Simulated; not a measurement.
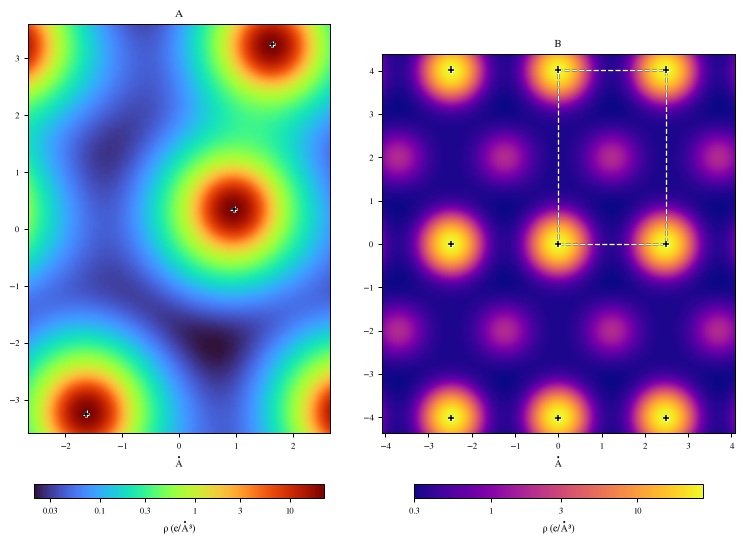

The valence electron density of 2 systems, each on a plane through atoms (crosses mark nuclei in the plane).

Computed with Kohn-Sham DFT of a periodic cell, LDA, built-in PAW.

System 1: Sb, the (010) plane of the conventional cell. Space group P2₁/m; a cell that goes back to a database of computed crystals (as listed there, or changed since), not necessarily the ambient phase; not relaxed (largest force 0.5 eV/Å); computed pressure about −6 GPa in this cell.

System 2: Mn, the (010) plane of the conventional cell. Space group P6₃/mmc; a cell that goes back to a database of computed crystals (as listed there, or changed since), not necessarily the ambient phase; computed pressure about −20 GPa in this cell; the program warned that a starting moment wasn't kept; spin-polarised, but the moments vanished.

Match each panel to its system.

Answer. Panel A is system 1, Sb: the plane holds Sb. Sb–Sb (2.97 Å): ρ is about 0.32 e/Å³ halfway. Panel B is system 2, Mn: the plane holds Mn. Mn–Mn (2.48 Å): ρ at the midpoint is about 0.38 e/Å³.

Wall-clock times: LDA band structure (2 atoms), 2.9 s on 2 threads of Arm Neoverse V2; LDA single point (4 atoms), 13 s on 2 threads of Arm Neoverse V1. This isn't a like-for-like benchmark. The hosts were shared, so the times are rough. The program was a development build.
